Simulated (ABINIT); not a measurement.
**Effective mass calculation, with input and output: CdTe (part 3 of 3)**

The same run, continued: CdTe (F-43m, 2 atoms in the cell); Kohn-Sham DFT of a periodic cell, PBE, PseudoDojo NC SR PBE v0.4 stringent, no spin polarisation (ABINIT 10.8.3); cutoff 1469.41 eV, 5×5×5 k-mesh, fixed occupations. The structure derives from an entry of the Crystallography Open Database.

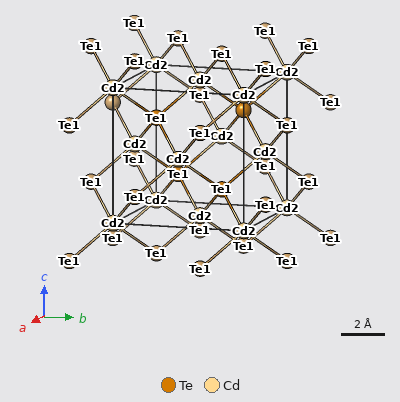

*The structure as given in the input (ball-and-stick view of the cell 4 times as large as that of the calculation, set on its symmetry axes, seen slightly off an axis; neighbours outside the cell are drawn fainter; atoms are numbered from 1 in the order of the input).*

**The input**
```
# Datasets
ndtset 3

# Pseudopotentials
pp_dirpath "./"
pseudos "Te.upf, Cd.upf"

# Structure
acell 8.5652865883 8.5652865883 8.5652865883
rprim
     0.0000000000     0.7071067812     0.7071067812
     0.7071067812     0.0000000000     0.7071067812
     0.7071067812     0.7071067812     0.0000000000
ntypat 2
znucl 52 48
natom 2
typat 1 2
xred
            3/4            3/4            3/4
            0.0            0.0            0.0

# Plane-wave basis
ecut 54.0

# Exchange and correlation
ixc 11

# Bands and occupations
occopt 1

# SCF cycle
nstep 80
diemac 6.0

# Output
iomode 3
prteig 0
prtebands 0

# Dataset 1: ground state
kptopt1 1
ngkpt1 5 5 5
nshiftk1 1
shiftk1 0.0 0.0 0.0
nband1 22
tolvrs1 1.0e-14
prtden1 1
prtwf1 0

# Datasets 2 and 3: the band edges
kptopt2 0
nkpt2 1
kpt2
  0.0 0.0 0.0
istwfk2 1*1
nband2 27
getden2 1
kptopt3 0
nkpt3 1
kpt3
  0.0 0.0 0.0
istwfk3 1*1
nband3 27
getden3 1

# Dataset 2: bands at fixed density
iscf2 -2
nbdbuf2 2
tolwfr2 1.0e-20
nstep2 200

# Dataset 3: effective masses
iscf3 -3
getwfk3 2
rfelfd3 2
rfdir3 1 1 1
nqpt3 1
qpt3 0.0 0.0 0.0
tolwfr3 1.0e-20
nbdbuf3 2
nstep3 200
efmas3 1
efmas_bands3 20 23
efmas_calc_dirs3 1
efmas_n_dirs3 5
efmas_dirs3
  1 0 0
  0 1 0
  0 0 1
  1 1 0
  1 1 1
efmas_ntheta3 60
prtwf3 0
prtden3 0
prtpot3 0
```

Command:
```bash
abinit run.abi > log 2>&1
```

**Key numbers**

```tsv
quantity	value
outcome	converged
space group (tolerance 0.01 Å)	F-43m (216)
electrons treated	44
free energy	−12400.1149 eV
Fermi energy	5.802 eV
pressure	3.92 GPa
largest force (length of the vector)	under 0.001 eV/Å
hardware	1 thread of Arm Neoverse V1, 24 GiB of memory available, shared host
wall time	2.8 min
peak memory	0.43 GiB
```
